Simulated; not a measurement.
# Hf₁₅TaO₃₂: single-point calculation (part 2 of 2)

Hf₁₅TaO₃₂ (defect cell, 48 atoms in the cell); DFT PBE, scalar-relativistic, plane waves, PAW, spin-polarised; cutoff 420 eV, 2×2×2 k-mesh, Gaussian smearing of 0.05 eV, collinear spins. The structure derives from a Materials Project entry.

### Output, continued
```
  k-point 0 ↑: bands = ["-51.5997", "-44.8493", "-44.8354", "-44.8321", "-44.8132", "-44.8124", "-44.8005", "-44.7918", "-44.7885", "-44.7813", ... 148 levels left out ..., "5.3650", "5.3657", "5.3670", "5.3687", "5.3696", "5.3718", "5.3731", "5.3757", "5.3763", "5.3768", "5.3773", "5.3797", "5.3808", "5.3830", "5.3839", "5.3845", "5.3864", "5.3885", "5.3913", "5.3928", "5.3962", "5.3983", "5.4006", "5.4014", "5.4035", "5.4066", "5.4073", "5.4118", "5.4133",
      "5.4165", "5.4189", "5.4195", "5.4250", "5.4306", "5.4311", "5.4340", "5.4366", "5.4412", "5.4444", "5.4552", "5.4611", "5.4762", "5.4873", "10.0693", "10.1712", "10.2059", "10.2286", "10.3042", "10.3394", "10.4819", "10.8144", "10.8515", "10.9054", "10.9899", "11.0080", "11.0300", "11.0780", "11.1056", "11.1392", "11.1529", "11.1602", "11.1956", "11.1990", "11.2366", "11.5640", "11.6089", "11.6405", "11.6937", "11.7172",
      "11.7759", "11.8050", "11.8323", "11.8548", "11.8922", "11.9187", "11.9707", "11.9959", "12.3224", "12.3582", "12.4406", "12.5574", "12.5776", "12.6262", "12.6562", "12.7924", "12.8371", "12.8394", "12.9367", "13.0047", "13.0925", "13.1117", "13.1532", "13.1784", "13.2068", "13.2202", "13.2565", "13.2598", "13.3261", "13.5094", "13.5645", "13.6174", "13.6433", "13.6635", "13.6970", "13.7044", "13.7337", "13.8286", "13.8561", "13.9442",
      "13.9826", "14.0280", "14.0585", "14.0651", "14.1079", "14.1366", "14.2393", "14.2797", "14.3084", "14.3144", "14.3779", "14.4370", "14.4422", "14.5184", "14.6632", "14.7638", "14.7970", "14.8472", "14.8625", "14.9012", "14.9576", "15.2216", "15.2653", "15.3719", "15.4292", "15.4520", "15.4867", "15.4992", "15.5109", "15.5326", "19.0815", "19.6203", "19.9439", "20.3012", "20.3469", "20.4190", "20.5221", "20.6035", "20.6345", "20.7262",
      "20.7858", "20.8198", "20.8622", "20.9620", "21.0847", "21.1432", "21.2237", "21.2827", "21.3553", "21.3973", "21.3995", "21.4641", "21.4730", "21.5554", "21.6083", "21.6266", "21.6489", "21.6834", "21.7641", "21.9550", "22.0654", "22.0988", "22.2316", "22.2602", "22.3128", "22.4563", "22.4923", "22.5619", "22.6025", "22.6979", "22.7494", "22.8387", "22.9210", "22.9599", "23.0304", "23.0374", "23.0880", "23.0976", "23.2781", "23.3031",
      "23.4801", "23.5003", "23.6041", "23.6992", "23.7504", "23.7791", "23.8131", "23.8997", "23.9640", "24.0330", "24.1119"]
  k-point 1 ↑: bands = ["-51.5997", "-44.8492", "-44.8355", "-44.8320", "-44.8130", "-44.8124", "-44.8005", "-44.7917", "-44.7889", "-44.7814", ... 148 levels left out ..., "5.3655", "5.3661", "5.3673", "5.3690", "5.3706", "5.3712", "5.3725", "5.3745", "5.3758", "5.3766", "5.3795", "5.3799", "5.3806", "5.3828", "5.3849", "5.3854", "5.3867", "5.3893", "5.3911", "5.3934", "5.3942", "5.3950", "5.4005", "5.4029", "5.4054", "5.4075", "5.4081", "5.4102", "5.4135",
      "5.4149", "5.4192", "5.4237", "5.4274", "5.4297", "5.4317", "5.4349", "5.4393", "5.4410", "5.4436", "5.4529", "5.4600", "5.4762", "5.4825", "10.1567", "10.1998", "10.2645", "10.2962", "10.4044", "10.4780", "10.5745", "10.6146", "10.7451", "10.8175", "10.9208", "10.9935", "11.0345", "11.0515", "11.0810", "11.1024", "11.1198", "11.1458", "11.2206", "11.3150", "11.3561", "11.3985", "11.4508", "11.4753", "11.5250", "11.6293",
      "11.6331", "11.6572", "11.6977", "11.7112", "11.7185", "11.7757", "12.1419", "12.2184", "12.4377", "12.5022", "12.5777", "12.6144", "12.6269", "12.6959", "12.7387", "12.7911", "12.8266", "12.8484", "12.9314", "13.0134", "13.0504", "13.1051", "13.1817", "13.2430", "13.3219", "13.3317", "13.3743", "13.3979", "13.4415", "13.4761", "13.5444", "13.5672", "13.5966", "13.6219", "13.6456", "13.6544", "13.7764", "13.8213", "13.9075", "13.9571",
      "13.9642", "13.9948", "14.0595", "14.1241", "14.1461", "14.1708", "14.2276", "14.2345", "14.3124", "14.3292", "14.3757", "14.4418", "14.4908", "14.5308", "14.5746", "14.6057", "14.7215", "14.7690", "14.9590", "15.0196", "15.2198", "15.2308", "15.2565", "15.3483", "15.3705", "15.4302", "15.4438", "15.4613", "15.4878", "15.5371", "19.0406", "19.5754", "20.0609", "20.1460", "20.2081", "20.3630", "20.5152", "20.5963", "20.6481", "20.8363",
      "20.8564", "20.9200", "21.0043", "21.0236", "21.0403", "21.1010", "21.2252", "21.2993", "21.3509", "21.3918", "21.4008", "21.4330", "21.4587", "21.5413", "21.6278", "21.6498", "21.7457", "21.8524", "21.8811", "21.9048", "21.9248", "22.0118", "22.1211", "22.2451", "22.2729", "22.3456", "22.3971", "22.4424", "22.5193", "22.5512", "22.6855", "22.7657", "22.8741", "22.9812", "23.1885", "23.2917", "23.3562", "23.3955", "23.4824", "23.5378",
      "23.5560", "23.6004", "23.6541", "23.6924", "23.7670", "23.8155", "23.8774", "23.9112", "24.0132", "24.0914", "24.1681"]
  k-point 2 ↑: bands = ["-51.5997", "-44.8492", "-44.8352", "-44.8321", "-44.8133", "-44.8125", "-44.8004", "-44.7916", "-44.7885", "-44.7821", ... 148 levels left out ..., "5.3659", "5.3669", "5.3680", "5.3690", "5.3701", "5.3716", "5.3723", "5.3737", "5.3751", "5.3774", "5.3783", "5.3806", "5.3824", "5.3827", "5.3847", "5.3859", "5.3865", "5.3872", "5.3908", "5.3922", "5.3947", "5.3976", "5.3999", "5.4004", "5.4062", "5.4087", "5.4112", "5.4124", "5.4136",
      "5.4166", "5.4176", "5.4208", "5.4274", "5.4300", "5.4312", "5.4345", "5.4354", "5.4398", "5.4453", "5.4539", "5.4597", "5.4767", "5.4816", "10.0328", "10.0948", "10.3432", "10.4653", "10.5217", "10.5479", "10.6081", "10.6194", "10.6592", "10.6977", "10.8172", "10.8914", "10.9041", "10.9583", "10.9815", "10.9890", "11.2086", "11.2632", "11.3254", "11.3807", "11.3864", "11.4206", "11.4597", "11.5181", "11.7268", "11.7325",
      "11.7610", "11.7841", "11.8017", "11.8200", "11.8986", "11.9521", "12.1360", "12.1619", "12.2558", "12.2754", "12.3184", "12.3409", "12.5248", "12.5725", "12.7780", "12.8266", "12.8425", "12.8916", "12.9453", "12.9887", "13.0668", "13.1235", "13.1508", "13.1633", "13.2038", "13.2365", "13.2432", "13.2683", "13.4079", "13.4248", "13.5769", "13.5994", "13.6254", "13.6483", "13.7152", "13.8162", "13.8416", "13.8950", "13.9114", "13.9174",
      "13.9718", "13.9861", "13.9978", "14.0432", "14.1228", "14.1381", "14.2868", "14.3367", "14.3957", "14.4021", "14.4219", "14.4478", "14.5755", "14.6035", "14.7238", "14.7584", "14.8406", "14.8658", "14.8713", "14.8836", "15.0253", "15.0281", "15.2781", "15.3314", "15.3751", "15.4039", "15.4483", "15.4740", "15.5166", "15.5454", "19.1615", "19.5751", "20.1569", "20.2443", "20.3513", "20.3815", "20.4758", "20.5059", "20.5694", "20.7173",
      "20.8000", "20.9148", "21.0100", "21.0479", "21.0686", "21.1305", "21.1505", "21.2477", "21.2675", "21.3020", "21.3505", "21.3697", "21.4964", "21.5613", "21.5780", "21.6596", "21.6708", "21.8315", "21.8904", "21.9187", "21.9593", "22.0658", "22.1068", "22.2111", "22.3163", "22.3521", "22.4115", "22.4865", "22.5369", "22.5923", "22.7838", "22.9173", "22.9844", "23.1056", "23.1183", "23.1296", "23.2573", "23.2660", "23.2993", "23.4464",
      "23.4643", "23.5097", "23.5388", "23.5653", "23.8112", "23.8697", "23.9045", "24.0117", "24.0805", "24.1624", "24.1801"]
  k-point 7 ↓: bands = ["-51.3809", "-44.8404", "-44.8241", "-44.8190", "-44.8083", "-44.8081", "-44.7973", "-44.7888", "-44.7854", "-44.7784", ... 148 levels left out ..., "5.3678", "5.3690", "5.3705", "5.3709", "5.3717", "5.3723", "5.3734", "5.3765", "5.3772", "5.3778", "5.3805", "5.3828", "5.3841", "5.3847", "5.3867", "5.3873", "5.3898", "5.3918", "5.3930", "5.3944", "5.3969", "5.3996", "5.4013", "5.4041", "5.4057", "5.4096", "5.4106", "5.4131", "5.4166",
      "5.4190", "5.4200", "5.4219", "5.4264", "5.4309", "5.4332", "5.4375", "5.4409", "5.4418", "5.4512", "5.4515", "5.4630", "5.4779", "5.4835", "9.9503", "10.0971", "10.2235", "10.2407", "10.3147", "10.3260", "10.7812", "10.8821", "10.9037", "10.9310", "10.9617", "11.0295", "11.0356", "11.0520", "11.0875", "11.1164", "11.1345", "11.2805", "11.2905", "11.4232", "11.5462", "11.5718", "11.5834", "11.6036", "11.6319", "11.7183",
      "11.7377", "11.7905", "11.8239", "11.8883", "11.9338", "11.9729", "12.0129", "12.0254", "12.0798", "12.1217", "12.1611", "12.2079", "12.4956", "12.6005", "12.7476", "12.8218", "12.8491", "12.8650", "12.8743", "12.8862", "12.8956", "12.9725", "13.0113", "13.0297", "13.1496", "13.1927", "13.2143", "13.3388", "13.3937", "13.4872", "13.5121", "13.5554", "13.6077", "13.7267", "13.8351", "13.8896", "13.9000", "13.9175", "13.9937", "14.0264",
      "14.0578", "14.0735", "14.1013", "14.1298", "14.1595", "14.1643", "14.1738", "14.1963", "14.2470", "14.2595", "14.4795", "14.5851", "14.6047", "14.6922", "14.7046", "14.7870", "14.9149", "15.0341", "15.0521", "15.0958", "15.1102", "15.1272", "15.3352", "15.3988", "15.4265", "15.4562", "15.4642", "15.4866", "15.6311", "15.6714", "19.3891", "19.7887", "20.1057", "20.3085", "20.3657", "20.3824", "20.5356", "20.7022", "20.7866", "20.8933",
      "20.9553", "21.0126", "21.0571", "21.1182", "21.1401", "21.1686", "21.2610", "21.2709", "21.2951", "21.3664", "21.4150", "21.4384", "21.4620", "21.4767", "21.4983", "21.5210", "21.5598", "21.8685", "21.9196", "21.9880", "22.0340", "22.0731", "22.1386", "22.1691", "22.2564", "22.4330", "22.5816", "22.6243", "22.6554", "22.7092", "22.7365", "22.8834", "22.9184", "22.9616", "23.0294", "23.1877", "23.2281", "23.2960", "23.3057", "23.4926",
      "23.5082", "23.5402", "23.5845", "23.6256", "23.6759", "23.8754", "23.9644", "24.0888", "24.1092", "24.1666", "24.2575"]
--- Löwdin populations: 48 sites ---
  site symbol       q [e]    m [muB]
     0     Ta     11.4328     0.5661
     1     Hf     24.6005     0.0076
     2     Hf     24.5963     0.0041
     3     Hf     24.6041     0.0166
     4     Hf     24.5974     0.0124
     5     Hf     24.5937     0.0078
     6     Hf     24.6074     0.0485
     7     Hf     24.6047     0.0138
     8     Hf     24.6004     0.0101
     9     Hf     24.6270     0.0874
    10     Hf     24.6042     0.0263
    11     Hf     24.5940     0.0099
    12     Hf     24.6007     0.0151
    13     Hf     24.6001     0.0068
    14     Hf     24.6086     0.0427
    15     Hf     24.6035     0.0148
    16      O      6.6562    -0.0001
    17      O      6.6613     0.0009
    18      O      6.6634    -0.0001
    19      O      6.6664     0.0010
    20      O      6.6583     0.0019
    21      O      6.6756     0.0008
    22      O      6.6592     0.0002
    23      O      6.6647    -0.0003
    24      O      6.6396     0.0130
    25      O      6.6220     0.0037
    26      O      6.6228     0.0018
    27      O      6.6185     0.0005
    28      O      6.6205     0.0007
    29      O      6.6155    -0.0005
    30      O      6.6197     0.0017
    31      O      6.6203     0.0001
    32      O      6.6610     0.0024
    33      O      6.6729     0.0001
    34      O      6.6640     0.0001
    35      O      6.6711    -0.0002
    36      O      6.6738     0.0002
    37      O      6.6692     0.0059
    38      O      6.6669     0.0005
    39      O      6.6673     0.0003
    40      O      6.6733    -0.0002
    41      O      6.6539     0.0174
    42      O      6.6804     0.0035
    43      O      6.6671     0.0006
    44      O      6.6645     0.0186
    45      O      6.6722     0.0001
    46      O      6.6708     0.0005
    47      O      6.6637     0.0000
  spilling = 0.002602 (of n_electrons = 595.000000)
--- Bader charges: 48 sites ---
  site symbol  charge [e]  shift [e]    m [muB]
     0     Ta      2.6247     0.0023     0.5018
     1     Hf      2.6287     0.0055     0.0052
     2     Hf      2.6315     0.0054     0.0028
     3     Hf      2.6294     0.0055     0.0121
     4     Hf      2.6312     0.0054     0.0077
     5     Hf      2.6356     0.0054     0.0053
     6     Hf      2.6149     0.0053     0.0326
     7     Hf      2.6279     0.0055     0.0094
     8     Hf      2.6290     0.0054     0.0069
     9     Hf      2.5967     0.0051     0.0602
    10     Hf      2.6250     0.0054     0.0178
    11     Hf      2.6313     0.0053     0.0071
    12     Hf      2.6329     0.0055     0.0097
    13     Hf      2.6284     0.0053     0.0054
    14     Hf      2.6217     0.0054     0.0273
    15     Hf      2.6259     0.0055     0.0104
    16      O     -1.3197     0.0025     0.0022
    17      O     -1.3206     0.0023     0.0022
    18      O     -1.3204     0.0023     0.0010
    19      O     -1.3026     0.0018     0.0085
    20      O     -1.3205     0.0025     0.0034
    21      O     -1.3030     0.0015     0.0098
    22      O     -1.3219     0.0024     0.0015
    23      O     -1.3208     0.0023     0.0007
    24      O     -1.2950     0.0023     0.0162
    25      O     -1.3091     0.0030     0.0044
    26      O     -1.3100     0.0030     0.0024
    27      O     -1.3088     0.0031     0.0020
    28      O     -1.3181     0.0032     0.0085
    29      O     -1.3066     0.0027     0.0337
    30      O     -1.3115     0.0031     0.0029
    31      O     -1.3104     0.0030     0.0009
    32      O     -1.3077     0.0023     0.0358
    33      O     -1.3195     0.0027     0.0019
    34      O     -1.3097     0.0029     0.0010
    35      O     -1.3143     0.0026     0.0014
    36      O     -1.3195     0.0026     0.0022
    37      O     -1.3282     0.0026     0.0194
    38      O     -1.3146     0.0027     0.0021
    39      O     -1.3121     0.0027     0.0018
    40      O     -1.3187     0.0027     0.0011
    41      O     -1.3246     0.0030     0.0434
    42      O     -1.2959     0.0021     0.0091
    43      O     -1.3134     0.0028     0.0014
    44      O     -1.2924     0.0021     0.0515
    45      O     -1.3177     0.0027     0.0027
    46      O     -1.3149     0.0027     0.0017
    47      O     -1.3129     0.0028     0.0011
  estimated error of the sums over rays = 4.5e-4 e
```

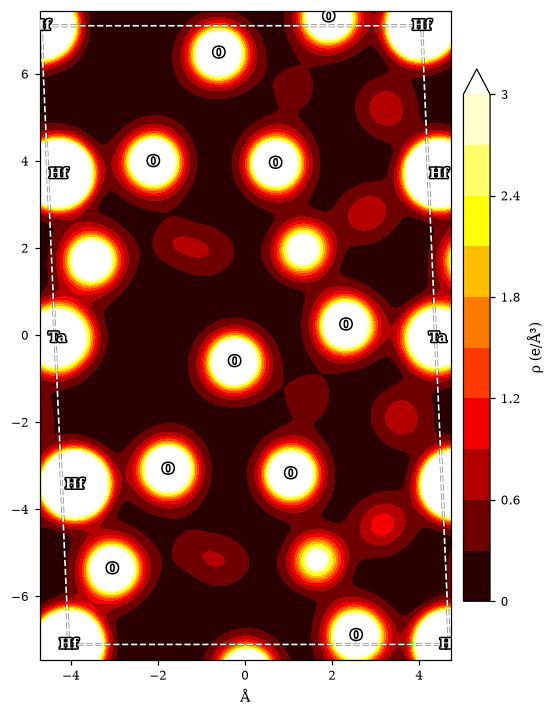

Figure 1. Valence charge density (pseudo) on the (011) plane of the calculation cell. Hf–O (2.00 Å): ρ is about 0.97 e/Å³ halfway. Ta–O (2.14 Å): ρ is about 0.63 e/Å³ halfway. Hf–O (2.15 Å): the density is about 0.65 e/Å³ at the midpoint. Away from the nuclei the density in this plane falls to 0.04 e/Å³ at its lowest. The plotted fields are those of the smooth pseudo-waves, so they aren't physical inside the PAW spheres.

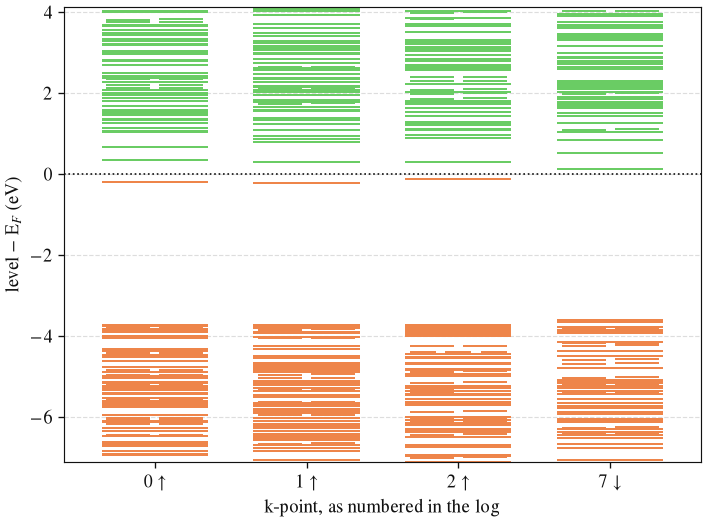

Figure 2. Kohn–Sham levels near the Fermi level (dotted) at the few k-points that the log prints; levels within 0.02 eV of each other stand side by side. Among these points the highest filled and lowest empty levels are 0.23 eV apart, which is the gap on the mesh.

Run time: the run behind this (48 atoms in its input) took 8 min (wall time) on 4 threads of Arm Neoverse N1, with a peak memory of 4.7 GiB. Launch command: `dft run input.yaml --threads 4 --pin off --max-ram 10240MiB --backend cpu --events-out ev --progress --plain --runs-dir out`. The host was shared with other jobs. The program was a development build.
